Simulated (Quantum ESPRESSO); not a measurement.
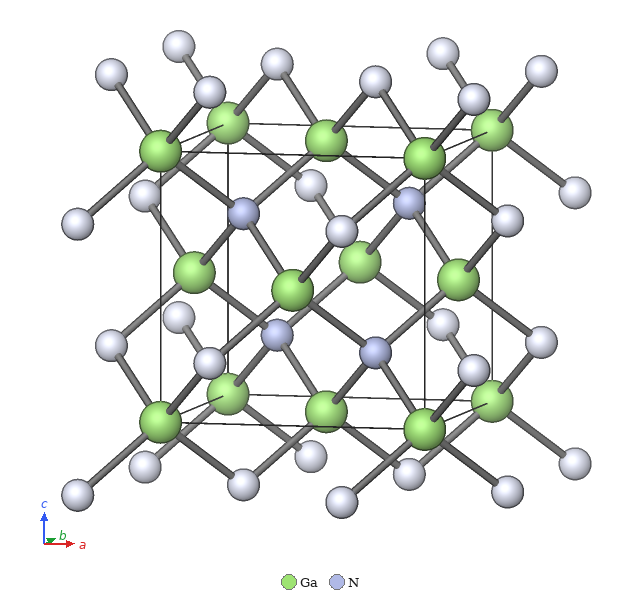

GaN, zinc blende type, space group F-43m (No. 216), a = 4.507 Å, b = 4.507 Å, c = 4.507 Å, α = 90.00°, β = 90.00°, γ = 90.00°. The crystal in a ball-and-stick representation, seen slightly off an axis. Thin lines show the conventional unit cell, with boundary atoms drawn in all their periodic places. Periodic images bonded to atoms of the box are shown as well, in fainter colours. This one geometry was run with six functionals. The cell is a structure listed in the Materials Project.

Alike in all runs: Quantum ESPRESSO 7.5; cutoff 762 eV; k mesh 8 × 8 × 8 on the run's cell of 2 atoms; occupations fermi-dirac, width 0.05 eV; no spin polarisation; no spin-orbit coupling. Potentials: GBRV 1.5 PBEsol for PBEsol; GBRV 1.5 LDA for LDA; GBRV 1.5 PBE for WC, PBE, AM05 and BLYP.

| level | pressure (GPa) | gap (eV) |
| --- | --- | --- |
| PBEsol | ? | ? |
| LDA | -5.8 | 2.20 |
| WC | 0.0 | 2.10 |
| PBE | 5.3 | 2.21 |
| AM05 | -0.3 | 2.15 |
| BLYP | 11.5 | 2.28 |

Question: Fill in the row of PBEsol.

Answer: Pressure -0.7 GPa; gap 2.16 eV. That is between LDA and AM05 in pressure.

Question: Order the levels by the equilibrium volume that these pressures point to, smallest first.

Answer: LDA (-5.8 GPa), PBEsol (-0.7 GPa), AM05 (-0.3 GPa), WC (0.0 GPa), PBE (5.3 GPa), BLYP (11.5 GPa). A higher pressure at one volume points to a larger equilibrium volume, as long as the bulk moduli are alike; rows a few tenths of a GPa apart can't be told apart.

Gaps are the least found among the computed k-points; where the band edges lie elsewhere, the true gap is smaller, at times by an eV.

Caveat: rows whose functional differs from that of their potentials carry a shift in pressure and volume, which can reorder them.

Cost: 6 timed runs behind this (inputs of 2 atoms) took 7.6 to 9.1 min of wall time each (median 8.2 min), on one thread of Intel Xeon at 2.5 GHz (Skylake/Cascade Lake). The hosts were shared, so the times are rough.
